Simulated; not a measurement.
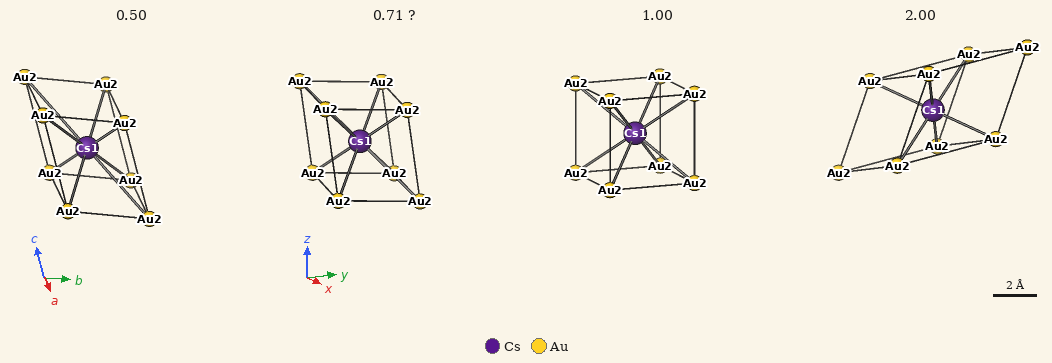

Energy scan for solid CsAu (Pm-3m), in which the ratio of the cell's length along [111] to its lengths across, counted as 1 for the reference, is changed at fixed volume (a trigonal path), with the atoms kept at their fractional coordinates. x, y and z are the Cartesian axes of the input. The picture is a ball-and-stick view of the cell of the calculation, seen slightly off an axis.

Computed with DFT PBEsol, scalar-relativistic, plane waves, PAW. Set-up: plane-wave cutoff 420 eV; k-point mesh 8 × 8 × 8; occupations gaussian; smearing width 0.05 eV; no spin polarisation. Energies (free energies at the smearing named) are counted from the cell as listed in its source, which wasn't relaxed.

```
axial ratio over its reference value  E − E(ref) (meV/atom)
                                0.50                   2428
                                0.60                    994
                                0.71                      ?
                                0.85                     46
                                0.93                      7
                                1.00                      0
                                1.08                      6
                                1.20                     26
                                1.41                     63
                                1.70                     90
                                2.00                     96
```

Question: One row is withheld. What is its energy?

Answer: A straight line between the two neighbours gives 577 meV/atom. A cubic through the four nearest rows (0.50, 0.60, 0.85, 0.93) gives, with Lagrange weights, (−0.2251)(2428) + (0.7840)(994) + (0.7260)(46) + (−0.2849)(7) = 264 meV/atom. The calculation gives 308 meV/atom, so the cubic is 44 meV/atom too low and the straight line 269 meV/atom too high, as the curve bends upwards here.

The whole profile:

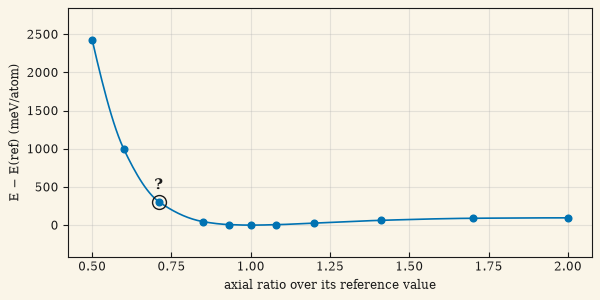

Cost: 11 of the runs behind this (PBEsol single point; inputs of 2 atoms) needed 1 to 2.6 s of wall time each (median 1.9 s), on one thread (processor not recorded). Launch command: `dft run input.yaml --threads 1 --pin off --max-ram 1228MiB --backend cpu --events-out ev --progress --plain --runs-dir out`. The program was a development build.
